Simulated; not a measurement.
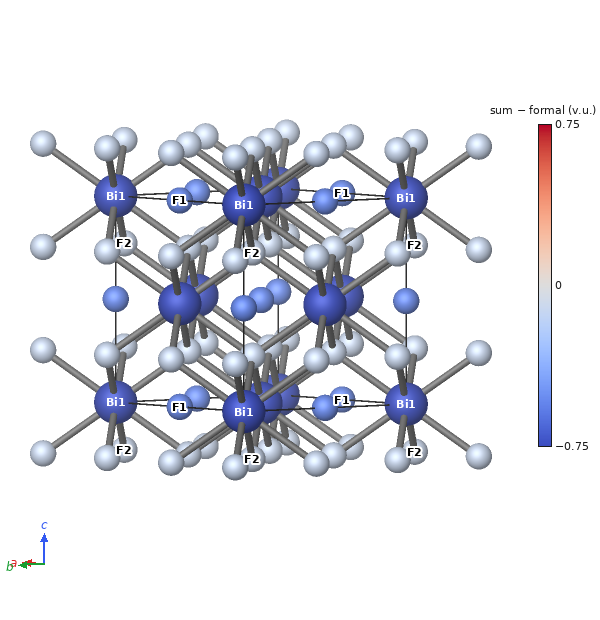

Atoms of BiF₃ (Fm-3m) coloured by their computed bond-valence sum less the size of their formal valence (view from a free direction).

Bond valence s = exp((R0 − d)/b), R0 fitted to published crystal structures with b = 0.37 Å; R0 in Å: Bi3+–F 1.949.

Source of the atomic positions: a calculation's input that goes back to an entry of the Crystallography Open Database (an earlier step may have relaxed or displaced it).

```
CELL_PARAMETERS angstrom
5.78530 0.00000 0.00000
0.00000 5.78530 0.00000
0.00000 0.00000 5.78530
ATOMIC_POSITIONS crystal
Bi 0.00000 0.00000 0.00000
F 0.50000 0.00000 0.00000
F 0.25000 0.75000 0.75000
F 0.25000 0.25000 0.75000
Bi 0.00000 0.50000 0.50000
F 0.50000 0.50000 0.50000
F 0.25000 0.25000 0.25000
F 0.25000 0.75000 0.25000
Bi 0.50000 0.00000 0.50000
F 0.00000 0.00000 0.50000
F 0.75000 0.75000 0.25000
F 0.75000 0.25000 0.25000
Bi 0.50000 0.50000 0.00000
F 0.00000 0.50000 0.00000
F 0.75000 0.25000 0.75000
F 0.75000 0.75000 0.75000
```

Site labels: Bi1 at 0.000, 0.000, 0.000; F1 at 0.500, 0.000, 0.000; F2 at 0.250, 0.750, 0.750.

Which site departs most from its formal valence?

Bi1, whose sum is 2.26 against 3: it is underbonded, its bonds being long for the ion.

Give the sums of all sites.

```csv
site,"x, y, z",formal valence,bond-valence sum,difference
Bi1,"0.000, 0.000, 0.000",+3,2.26,-0.74
F1,"0.500, 0.000, 0.000",−1,0.47,-0.53
F2,"0.250, 0.750, 0.750",−1,0.90,-0.10
```

Is the structure strained by this measure?

The global instability index (root mean square of the differences over all atoms) is 0.46 v.u.: above 0.2, which by the usual rule of thumb marks a strained structure, or a parameter that doesn't suit the bond. The cell was not relaxed for this table, and a volume that is off by a few per cent shifts all sums together.

The LDA single point behind this (4 atoms in its input) took 0.93 s on one thread (processor not recorded). The program was a development build.
